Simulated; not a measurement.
## Ga12P12H2CCl2: single-point calculation (part 1 of 2)

System: Ga12P12H2CCl2 (slab, 29 atoms in the cell).
Method: DFT PBE+D3(BJ), scalar-relativistic, plane waves, PAW, no spin polarisation.

The structure derives from an entry of the Crystallography Open Database. It belongs to a series of runs on one base structure; here: the whole at its places in the relaxed adsorbed structure.

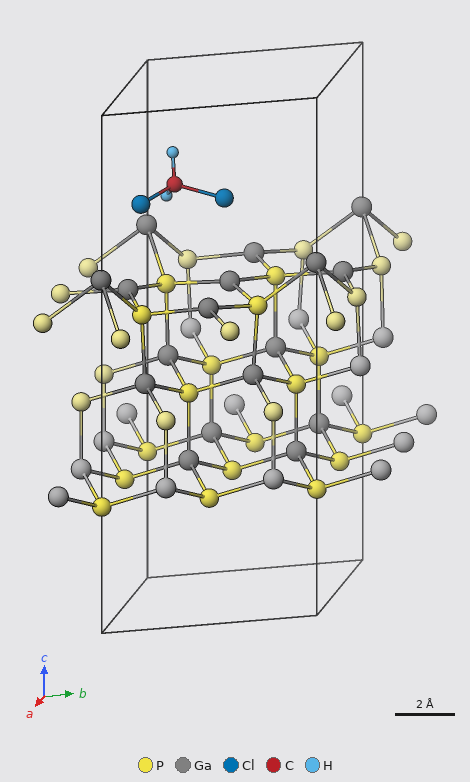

**Figure 1.** The structure (ball-and-stick view of the cell of the calculation, with the vacuum cut short, seen slightly off an axis; neighbours outside the cell are drawn fainter). An atom can appear more than once, as a periodic image.

### Results in brief

- outcome: converged
- electrons treated: 236
- free energy: −56915.9239 eV
- work function, top face: 3.20 eV
- work function, bottom face: 6.20 eV
- Fermi energy: 0.098 eV
- gap on the k-point mesh: none (metallic)
- work function (upper face): 3.20 eV
- largest force (length of the vector): 0.605 eV/Å
- hardware: 4 threads of Arm Neoverse V1, 24 GiB of memory available, shared host
- wall time: 64 s (CPU time 4.2 min)
- peak memory: 3.7 GiB

### The input
```yaml
crystal:
  lattice:
    - [7.701573418, 0.0, 0.0]
    - [-3.850786709, 6.6697582291, 0.0]
    - [0.0, 0.0, 26.885946909]
  atoms:
    - { symbol: P, position: [0.5, 0.0, 0.2975532172] }
    - { symbol: P, position: [0.5, 0.5, 0.2975532172] }
    - { symbol: P, position: [0.0, 0.0, 0.2975532172] }
    - { symbol: P, position: [0.0, 0.5, 0.2975532172] }
    - { symbol: Ga, position: [0.1666666667, 0.8333333333, 0.3267892544] }
    - { symbol: Ga, position: [0.1666666667, 0.3333333333, 0.3267892544] }
    - { symbol: Ga, position: [0.6666666667, 0.8333333333, 0.3267892544] }
    - { symbol: Ga, position: [0.6666666667, 0.3333333333, 0.3267892544] }
    - { symbol: P, position: [0.6666666667, 0.8333333333, 0.4144973662] }
    - { symbol: P, position: [0.6666666667, 0.3333333333, 0.4144973662] }
    - { symbol: P, position: [0.1666666667, 0.8333333333, 0.4144973662] }
    - { symbol: P, position: [0.1666666667, 0.3333333333, 0.4144973662] }
    - { symbol: Ga, position: [0.3332274989, 0.6666207977, 0.4422435119] }
    - { symbol: Ga, position: [0.3317488317, 0.1658901211, 0.4432368434] }
    - { symbol: Ga, position: [0.8341306915, 0.6678824839, 0.4425446298] }
    - { symbol: Ga, position: [0.8341337045, 0.1662371213, 0.4426355084] }
    - { symbol: P, position: [0.8452143077, 0.6920639724, 0.5333754886] }
    - { symbol: P, position: [0.8450957859, 0.1531935622, 0.5335486396] }
    - { symbol: P, position: [0.3328591565, 0.6665732112, 0.5353888629] }
    - { symbol: P, position: [0.3011463425, 0.1508258007, 0.5349775102] }
    - { symbol: Ga, position: [0.5062469306, 0.4900155589, 0.5452964805] }
    - { symbol: Ga, position: [0.5061064155, 0.0165990773, 0.5454822829] }
    - { symbol: Ga, position: [-0.0161012947, 0.4919731078, 0.5445515774] }
    - { symbol: Ga, position: [-0.0132817918, -0.0068448608, 0.5926900812] }
    - { symbol: Cl, position: [0.5746238706, 0.0911099023, 0.6596863361] }
    - { symbol: C, position: [0.4409231818, 0.2195380426, 0.6731769764] }
    - { symbol: Cl, position: [0.5830788682, 0.4810186623, 0.6594015459] }
    - { symbol: H, position: [0.3041564957, 0.1528949502, 0.6502997466] }
    - { symbol: H, position: [0.4081754324, 0.2037857638, 0.7129614292] }
basis:
  ecutwfc: 420
kpoints:
  mp_grid: { grid: [3, 3, 1] }
hamiltonian:
  xc: pbe
  dispersion: d3bj
scf:
  occupations: { method: gaussian, width: 0.05 }
output:
  forces: true
  eigenvalues: true
  write_density: true
  volumetric_format: npy
efield:
  axis: 3
  dipole_correction: true
  ramp_width: 0.04
```

Launch command:
```bash
dft run input.yaml --threads 4 --pin off --max-ram 10240MiB --backend cpu --events-out ev --progress --plain --runs-dir out
```

### Output
```
Engine: dft, aarch64-unknown-linux-gnu
Pseudopotentials: kind: paw
Pseudopotential: P, paw, valence charge 5, recommended cutoff 420 eV (normal), P.paw
Pseudopotential: Ga, paw, valence charge 13, recommended cutoff 420 eV (normal), Ga.paw
Pseudopotential: Cl, paw, valence charge 7, recommended cutoff 420 eV (normal), Cl.paw
Pseudopotential: C, paw, valence charge 4, recommended cutoff 420 eV (normal), C.paw
Pseudopotential: H, paw, valence charge 1, recommended cutoff 420 eV (normal), H.paw
Functional definition: PBE
  parameter kappa = 0.804
  parameter beta = 0.06672455060314922
  exchange = pbe_x(kappa = kappa, mu = beta*pi^2/3)
  correlation = pbe_c(beta = beta)
Crystal: 29 atoms, lattice volume = 1381.067 Å³
Basis set: ecut = 420 eV, 26939 PW (Γ), exchange–correlation on 108×108×360 points (8 copies of the dense FFT grid, shifted against one another)
Bands: 147, of which v1, the nominal top of the filled ones, is band 118 counted from 1 (117 counted from 0)
Symmetry: 1 space group operations
Space group: P1 (ITA 1), of the structure as read, at distance tolerance 1.1e-4 Å
k-points: 5 of 9 (time reversal used)
Non-local potential: P, projectors of the file, l = 0: 2, l = 1: 2, l = 2: 2
Non-local potential: Ga, projectors of the file, l = 0: 2, l = 1: 2, l = 2: 3, l = 3: 1
Non-local potential: Cl, projectors of the file, l = 0: 2, l = 1: 2, l = 2: 2
Non-local potential: C, projectors of the file, l = 0: 2, l = 1: 2, l = 2: 1
Non-local potential: H, projectors of the file, l = 0: 2, l = 1: 1
PAW form: soft (Blöchl's): semilocal exchange-correlation on the pseudo side does not see the compensation charge
PAW one-centre angular grid: P, 110 points (default); XC on 64 Gauss nodes
PAW one-centre angular grid: Ga, 590 points (default); XC on 64 Gauss nodes
PAW one-centre angular grid: Cl, 110 points (default); XC on 64 Gauss nodes
PAW one-centre angular grid: C, 110 points (default); XC on 64 Gauss nodes
PAW one-centre angular grid: H, 110 points (default); XC on 64 Gauss nodes
Initial density: superposition of atomic densities (neutral atoms: chi_scale 0, normalization atom), corrected by the library's trained network
Initial wavefunctions: pseudopotential atomic-orbital guess
Functional: x = pbe(κ = 0.804, μ = 0.2195149727645171), c = pbe(β = 0.06672455060314922)
SCF iter   1: F=—  HF=-56915.994800 eV  |F-HF|=—  |Δ(HF+E_count)|=         —  Δρ=2.20e-3  dr2=2.52e-1  ethr=1.77e-3  p=0.563 e·Å  D=7.38e-2 V/Å  ΔV_dip=-1.98 eV  dr2_dipole=3.20e-2  V_vac-E_F(+/−)=4.21/6.20 eV  ⟨swp⟩=8.0  Hψ=3531  notcnv=0  defer=55
efield: sawtooth ramp at fractional position 0.9853 (placed from the atoms, in the widest stretch of the axis that holds none; the zero of the levels goes with the place), width 0.0400; the density the first Hamiltonian is built on has a dipole p = 0.563 e·Å; the dipole correction subtracts the counter field D = 7.38e-2 V/Å, which shifts the + side's vacuum level by -1.98 eV against the − side's; the planar-averaged density in the ramp window peaks in size at 1.6e-5 e/Å³
preconditioner: auto → LDOS  [metal: Δε(μ)=0.039 eV  Ē_g=13.385 eV  σ=0.050 eV  W_gap=0.41  n_scr=214 (ndim 8)  ℏωp=15.3 eV  f_vac=0.554  D(μ)=31.29/eV (n_scr^D=214)  β→1.0]
SCF iter   2: F=—  HF=-56915.950282 eV  |F-HF|=—  |Δ(HF+E_count)|=   4.45e-2  Δρ=1.85e-3  dr2=1.23e-1  ethr=1.07e-4  p=0.898 e·Å  D=1.18e-1 V/Å  ΔV_dip=-3.16 eV  dr2_dipole=2.45e-3  V_vac-E_F(+/−)=3.05/6.22 eV  ⟨swp⟩=3.2  Hψ=1645  notcnv=0  defer=112
SCF iter   3: F=—  HF=-56915.932718 eV  |F-HF|=—  |Δ(HF+E_count)|=   1.76e-2  Δρ=1.13e-3  dr2=4.40e-2  ethr=5.19e-5  p=0.836 e·Å  D=1.09e-1 V/Å  ΔV_dip=-2.94 eV  dr2_dipole=3.20e-4  V_vac-E_F(+/−)=3.28/6.22 eV  ⟨swp⟩=3.0  Hψ=1547  notcnv=0  defer=113
SCF iter   4: F=—  HF=-56915.924933 eV  |F-HF|=—  |Δ(HF+E_count)|=   7.78e-3  Δρ=4.24e-4  dr2=9.46e-3  ethr=1.86e-5  p=0.850 e·Å  D=1.11e-1 V/Å  ΔV_dip=-3.00 eV  dr2_dipole=5.38e-4  V_vac-E_F(+/−)=3.22/6.22 eV  ⟨swp⟩=3.0  Hψ=1228  notcnv=0  defer=113
SCF iter   5: F=—  HF=-56915.924491 eV  |F-HF|=—  |Δ(HF+E_count)|=   4.42e-4  Δρ=3.03e-4  dr2=5.00e-3  ethr=4.01e-6  p=0.855 e·Å  D=1.12e-1 V/Å  ΔV_dip=-3.01 eV  dr2_dipole=5.05e-4  V_vac-E_F(+/−)=3.20/6.21 eV  ⟨swp⟩=2.0  Hψ=821  notcnv=0  defer=113
SCF iter   6: F=—  HF=-56915.924101 eV  |F-HF|=—  |Δ(HF+E_count)|=   3.90e-4  Δρ=1.45e-4  dr2=1.45e-3  ethr=2.12e-6  p=0.855 e·Å  D=1.12e-1 V/Å  ΔV_dip=-3.01 eV  dr2_dipole=3.04e-4  V_vac-E_F(+/−)=3.20/6.21 eV  ⟨swp⟩=2.0  Hψ=772  notcnv=0  defer=113
SCF iter   7: F=—  HF=-56915.924027 eV  |F-HF|=—  |Δ(HF+E_count)|=   7.46e-5  Δρ=9.77e-5  dr2=6.96e-4  ethr=6.15e-7  p=0.852 e·Å  D=1.12e-1 V/Å  ΔV_dip=-3.00 eV  dr2_dipole=1.24e-4  V_vac-E_F(+/−)=3.20/6.20 eV  ⟨swp⟩=2.0  Hψ=690  notcnv=0  defer=113
SCF iter   8: F=—  HF=-56915.923994 eV  |F-HF|=—  |Δ(HF+E_count)|=   3.25e-5  Δρ=7.63e-5  dr2=4.71e-4  ethr=2.95e-7  p=0.851 e·Å  D=1.11e-1 V/Å  ΔV_dip=-3.00 eV  dr2_dipole=6.73e-5  V_vac-E_F(+/−)=3.20/6.20 eV  ⟨swp⟩=2.0  Hψ=664  notcnv=0  defer=113
SCF iter   9: F=—  HF=-56915.923986 eV  |F-HF|=—  |Δ(HF+E_count)|=   7.91e-6  Δρ=5.31e-5  dr2=2.02e-4  ethr=2.00e-7  p=0.851 e·Å  D=1.11e-1 V/Å  ΔV_dip=-3.00 eV  dr2_dipole=2.38e-5  V_vac-E_F(+/−)=3.20/6.20 eV  ⟨swp⟩=2.0  Hψ=667  notcnv=0  defer=113
SCF iter  10: F=—  HF=-56915.923961 eV  |F-HF|=—  |Δ(HF+E_count)|=   2.56e-5  Δρ=2.39e-5  dr2=3.21e-5  ethr=8.56e-8  p=0.851 e·Å  D=1.11e-1 V/Å  ΔV_dip=-3.00 eV  dr2_dipole=4.63e-6  V_vac-E_F(+/−)=3.20/6.20 eV  ⟨swp⟩=2.0  Hψ=1032  notcnv=0  defer=113
SCF iter  11: F=—  HF=-56915.923923 eV  |F-HF|=—  |Δ(HF+E_count)|=   3.79e-5  Δρ=1.18e-5  dr2=8.65e-6  ethr=1.36e-8  p=0.850 e·Å  D=1.11e-1 V/Å  ΔV_dip=-3.00 eV  dr2_dipole=5.28e-7  V_vac-E_F(+/−)=3.20/6.20 eV  ⟨swp⟩=2.0  Hψ=1141  notcnv=0  defer=113
SCF iter  12: F=—  HF=-56915.923923 eV  |F-HF|=—  |Δ(HF+E_count)|=   7.79e-7  Δρ=7.47e-6  dr2=2.96e-6  ethr=3.66e-9  p=0.850 e·Å  D=1.11e-1 V/Å  ΔV_dip=-2.99 eV  dr2_dipole=2.15e-7  V_vac-E_F(+/−)=3.20/6.20 eV  ⟨swp⟩=2.0  Hψ=1034  notcnv=0  defer=113
SCF iter  13: F=—  HF=-56915.923924 eV  |F-HF|=—  |Δ(HF+E_count)|=   4.88e-7  Δρ=4.93e-6  dr2=1.10e-6  ethr=1.25e-9  p=0.850 e·Å  D=1.11e-1 V/Å  ΔV_dip=-2.99 eV  dr2_dipole=4.50e-8  V_vac-E_F(+/−)=3.20/6.20 eV  ⟨swp⟩=2.0  Hψ=1028  notcnv=0  defer=113
SCF iter  14: F=—  HF=-56915.923924 eV  |F-HF|=—  |Δ(HF+E_count)|=   2.11e-7  Δρ=2.91e-6  dr2=4.00e-7  ethr=4.68e-10  p=0.850 e·Å  D=1.11e-1 V/Å  ΔV_dip=-2.99 eV  dr2_dipole=1.44e-8  V_vac-E_F(+/−)=3.20/6.20 eV  ⟨swp⟩=2.0  Hψ=1049  notcnv=0  defer=113
SCF iter  15: F=-56915.923924 eV  HF=-56915.923924 eV  |F-HF|=5.00e-8  |Δ(HF+E_count)|=   2.30e-7  Δρ=1.56e-6  dr2=9.10e-8  ethr=4.24e-11  p=0.850 e·Å  D=1.11e-1 V/Å  ΔV_dip=-2.99 eV  dr2_dipole=1.12e-8  V_vac-E_F(+/−)=3.20/6.20 eV  ⟨swp⟩=15.0  Hψ=4828  notcnv=0
SCF 1 converged in 15 iterations: F = -56915.923924 eV  dr2 = 9.10e-8
  greatest PAW one-centre occupation: 0.995 electrons in one spin orbital (limit 2), on the Ga atom at site 23 (counted from 0), in its partial waves of l = 2
```

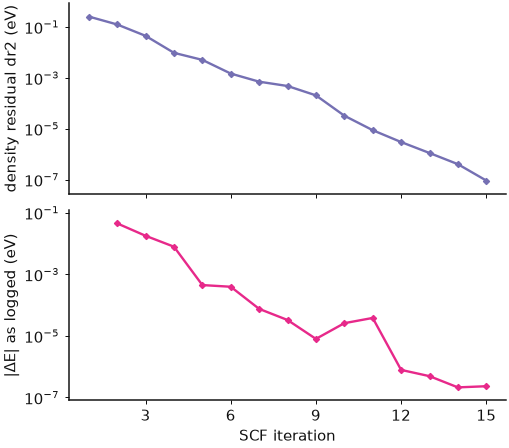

**Figure 2.** Convergence of the self-consistent field: density residual dr2 and size of the energy change against the SCF iteration. The residual falls at every step.

```
SCF converged after 15 iterations
Free energy (F): -56915.923924 eV
Harris-Foulkes:  -56915.923924 eV  (|F-HF|=5.00e-8)
Internal energy: -56915.880197 eV  (E = F + TS)
E sigma→0 (E₀):  -56915.902061 eV
Entropy (-TS):   -0.043727 eV (-1.508 meV/atom)
Fermi energy:    0.098451 eV
Dipole field:    D = 0.111320 V/Å  (p = 0.849626 e·Å, saw-weighted, corrected)
Work function:   Φ+ = 3.2030 eV   Φ− = 6.1960 eV
Levels:          The Fermi level and band energies are counted from a zero that moves with the ramp; work functions are not
--- Per-component energies (eV) ---
  E_band       = -2408.772377
  E_kinetic    = 2656.949535
  E_local      = -192323.027292  (includes V_loc(G=0)·N_el)
  E_nonlocal   = 5584.625627
  E_hartree    = 94192.508683
  E_xc         = -1840.235051
  E_vxc        = -1741.231969  (∫ρ·V_xc dr)
  E_paw        = -32105.867961  (= ΣΔE_a)
  E_vpaw       = -5007.265239  (= ΣTr[D̂ρ^β])
  E_aug_tail   = -0.003822  (compensation charges beyond the density's cutoff)
  E_efield     = 0.047290  (sawtooth field / dipole correction)
  E_vefield    = 36.153049  (∫n·V_field dr)
  E_ewald      = 66925.517258
  E_disp       = -6.394464  (pairwise vdW)
  E_smearing   = -0.043727  (= −TS)
  E_closure    = -0.000000  (closes the sum)
  Σ components = -56915.923924   (vs F -56915.923924, Δ=0.00e0)
--- Forces (eV/Å), atoms counted from 1 ---
  atom   1  P      0.00752490    -0.02573928     0.08536575
  atom   2  P     -0.01850358     0.01955348     0.08575788
  atom   3  P     -0.00149508    -0.00112008     0.16205794
  atom   4  P      0.01349424     0.00816476     0.08646419
  atom   5  Ga     0.03599981    -0.02022937    -0.57029855
  atom   6  Ga     0.00010132     0.04129579    -0.56951636
  atom   7  Ga    -0.03419941    -0.01943446    -0.59971496
  atom   8  Ga     0.00073414     0.00006674    -0.53856415
  atom   9  P     -0.00832909     0.00032045     0.40746821
  atom  10  P     -0.04671252    -0.03242260     0.60242136
  atom  11  P      0.01850050     0.03364652     0.41911700
  atom  12  P      0.03223838    -0.00245874     0.42479752
  atom  13  Ga    -0.00182888    -0.00164595     0.00263010
  atom  14  Ga    -0.00046429    -0.00048275     0.00081874
  atom  15  Ga     0.00233690    -0.00023683    -0.00057829
  atom  16  Ga     0.00099259     0.00258067    -0.00158280
  atom  17  P      0.00108327    -0.00082050     0.00383593
  atom  18  P     -0.00311285    -0.00257248    -0.00029020
  atom  19  P      0.00070411     0.00480990    -0.00298112
  atom  20  P      0.00393794    -0.00287693    -0.00311277
  atom  21  Ga    -0.00022026    -0.00211778     0.00417289
  atom  22  Ga    -0.00085683    -0.00309479    -0.00026685
  atom  23  Ga    -0.00208005     0.00277075     0.00022589
  atom  24  Ga    -0.00095296     0.00030193     0.00057073
  atom  25  Cl     0.00477190    -0.00087698    -0.00485784
  atom  26  C      0.00454924    -0.01218557    -0.00828308
  atom  27  Cl    -0.00534098     0.00031797     0.00164610
  atom  28  H      0.00923605     0.01345316     0.01837217
  atom  29  H     -0.01203394     0.00107474    -0.00562581
  max |Σ_I F_I| component: 7.45e-5 eV/Å
--- Band table (eV; the first three rows and the last of 5) ---
```
